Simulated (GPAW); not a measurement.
**TlCl: density, localisation and related maps**

The calculation's input:

```
from ase.dft.bandgap import bandgap
from ase.io import read, write
from ase.units import Bohr, GPa
from gpaw import GPAW, PW
from gpaw.elf import elf_from_dft_calculation

atoms = read('POSCAR')

calc = GPAW(mode=PW(600),
            xc='PBE',
            kpts={'size': (7, 7, 7), 'gamma': True},
            occupations={'name': 'methfessel-paxton', 'order': 0, 'width': 0.013000000000000001},
            nbands=19,
            convergence={'density': 1e-05, 'energy': 1e-05},
            maxiter=150,
            txt='gpaw.txt')
atoms.calc = calc
energy = atoms.get_potential_energy()
forces = atoms.get_forces()
stress = atoms.get_stress()
calc.write('gs.gpw')
write('result.traj', atoms)
print(f'Energy: {energy:.6f} eV')
print('Forces (eV/A):')
print(forces.round(4))
print('Stress (GPa):', (stress / GPa).round(3))
print('Fermi level:', round(calc.get_fermi_level(), 4), 'eV')
print(f'Gap: {bandgap(calc)[0]:.4f} eV, direct: {bandgap(calc, direct=True)[0]:.4f} eV')

# fields on the real-space grid
write('density.cube', atoms, data=calc.get_pseudo_density() * Bohr**3)
write('potential.cube', atoms, data=calc.get_electrostatic_potential())
write('elf.cube', atoms, data=elf_from_dft_calculation(calc).data)
```

Launched as:

```sh
OMP_NUM_THREADS=1 python run.py
```

Below, planes, directions and counts refer to the conventional cell (a = 3.83 Å, b = 3.83 Å, c = 3.83 Å, α = 90.00°, β = 90.00°, γ = 90.00°).

Space group Pm-3m.

All numbers below come from Kohn-Sham DFT of a periodic cell, PBE, GPAW PAW data sets (gpaw-data 1.2.1) (GPAW).

Core electrons are frozen (PAW), and the valence fields are smoothed inside the atomic spheres.

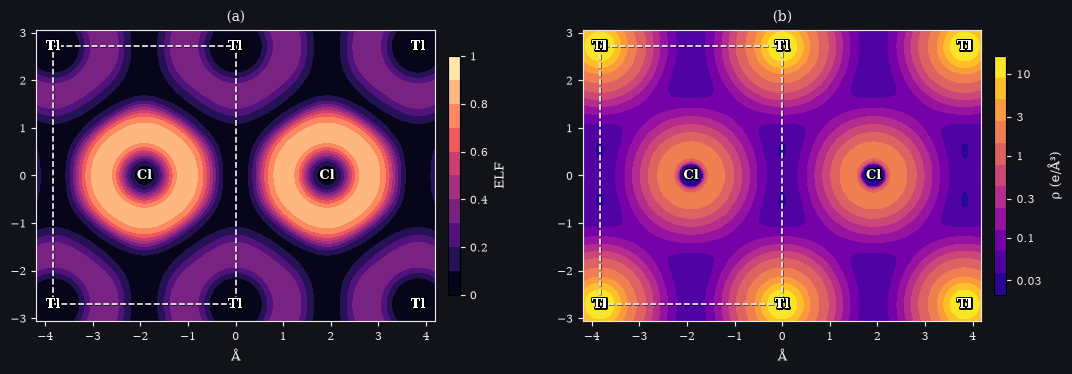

Figure 1. (a) electron localisation function; (b) valence pseudo-density on the (11̄0) plane of the conventional cell.

**Describe what can be read from this map.**

Atoms in the plane: Tl and Cl. Tl–Cl (3.32 Å): ρ is about 0.1 e/Å³ halfway; the ELF is about 0.10 at the midpoint (no localised pair shows between them). Between the atoms the lowest density in this plane is 0.04 e/Å³.

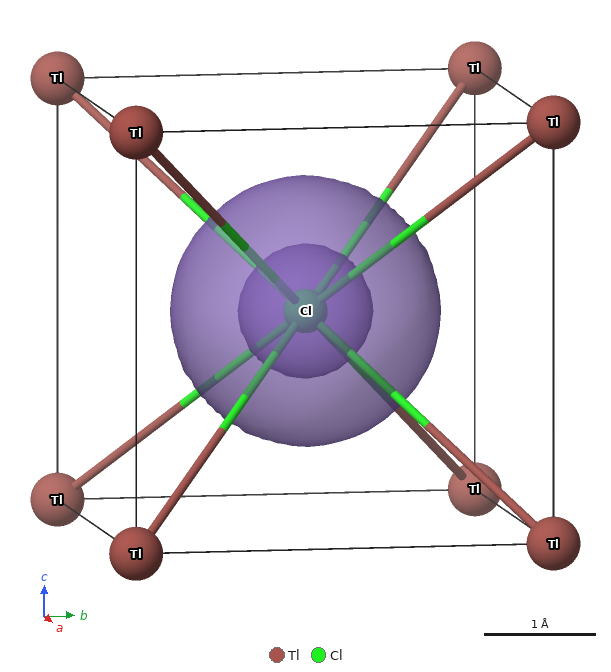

Figure 2. Isosurface of the electron localisation function at 0.7 (purple), seen slightly off an axis. Core shells and regions of very low density are left out. Sticks mark near contacts.

**What do the ELF domains correspond to?**

The ELF exceeds this value in one region wrapped around Cl (its valence shell), counted in one cell of 2 atoms. Any copies at cell faces, edges or corners count once.

**Metal or insulator at this level of theory?**

It is gapped, with a Kohn–Sham gap of 2.5 eV on the k-point mesh (the band edges may lie off the mesh, which would make the gap smaller).

The PBE single point behind this (2 atoms in its input) took 12 s on one thread of Intel Xeon at 2.7 GHz. The host was shared with other jobs, which can slow a run.
